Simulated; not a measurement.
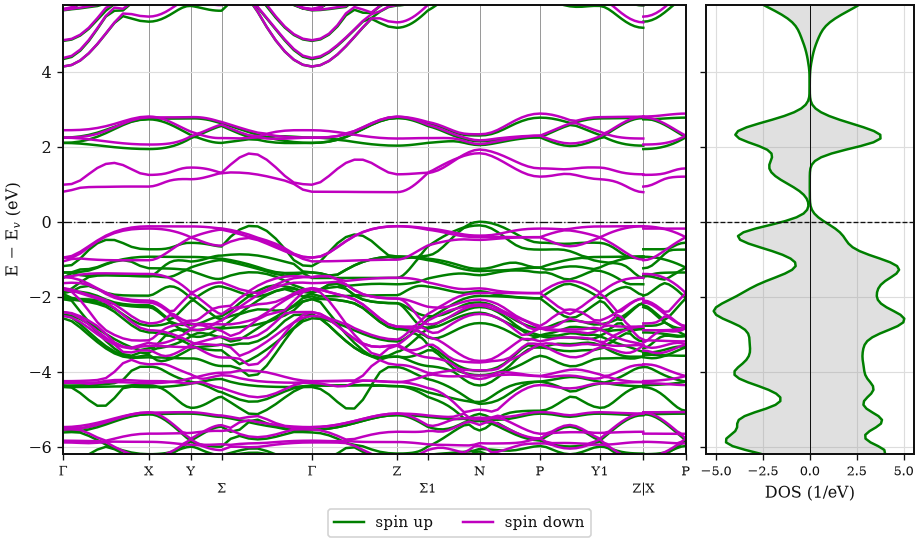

Band structure and density of states. Energies are counted from the top of the valence band. Spin-down states are drawn negative. The DOS curve is built from the levels of the k mesh with Gaussians 0.55 eV wide, which also blur the band edges; ripples of that width can come from the mesh.

> Which of these calculations gave it?
A. Sr₂NiWO₆, space group I4/m (No. 87), 10 atoms in the primitive cell (a = 5.557 Å, c = 7.913 Å (tetragonal axes)); PBEsol
B. rocksalt YbSe, space group Fm-3m (No. 225), 2 atoms in the primitive cell (cubic a = 5.867 Å); PBEsol
C. fcc Sr, space group Fm-3m (No. 225), 1 atom in the primitive cell (cubic a = 6.085 Å); r2SCAN

A. The bands leave a gap. The gap along this path is 0.79 eV and indirect, from the valence-band top at N to the conduction-band bottom at Z; the smallest direct gap within one spin is 0.91 eV, at Z. The top filled level has spin up and the bottom empty one spin down. A body-centred tetragonal lattice: the path Γ–X–Y–Σ–Γ–Z–Σ1–N–P–Y1–Z|X–P runs through the special points of its Brillouin zone. The two spin channels differ: the cell has a net moment of 2.0 μB, with spin up in the majority.

Level of theory: PBEsol, built-in PAW, collinear spin, ferromagnetic start, no spin-orbit coupling, 7×7×7 k mesh, 420 eV cutoff.

The run ends ferromagnetic, with 2.00 μB a cell. A cell with one magnetic atom can't hold antiferromagnetic order, which such compounds often take. Spin-orbit coupling is left out, which matters for W. The PAW data sets were made with another functional. LDA, GGA and most meta-GGA functionals understate gaps. The cell is at −3 GPa in this functional. In reduced coordinates of the cell that was run, X is (0, 0, 0.5), Y is (−0.247, 0.247, 0.5), Σ is (−0.373, 0.373, 0.373), Z is (0.5, 0.5, −0.5), Σ1 is (0.373, 0.627, −0.373), N is (0, 0.5, 0), P is (0.25, 0.25, 0.25) and Y1 is (0.5, 0.5, −0.247).

Wall times: r2SCAN band structure, 4.6 s on one thread; PBEsol band structure (2 runs, 2 to 10 atoms), 21 to 60 s each on 1 to 4 threads. They ran on various AMD EPYC, Arm Neoverse and Intel Xeon processors. Launch command of the longest: `dft run input.yaml --threads 4 --pin off --max-ram 11264MiB --backend cpu --events-out ev --progress --plain --runs-dir out`. Each time covers all that its run computed. The hosts were shared with other jobs. The program was a development build.
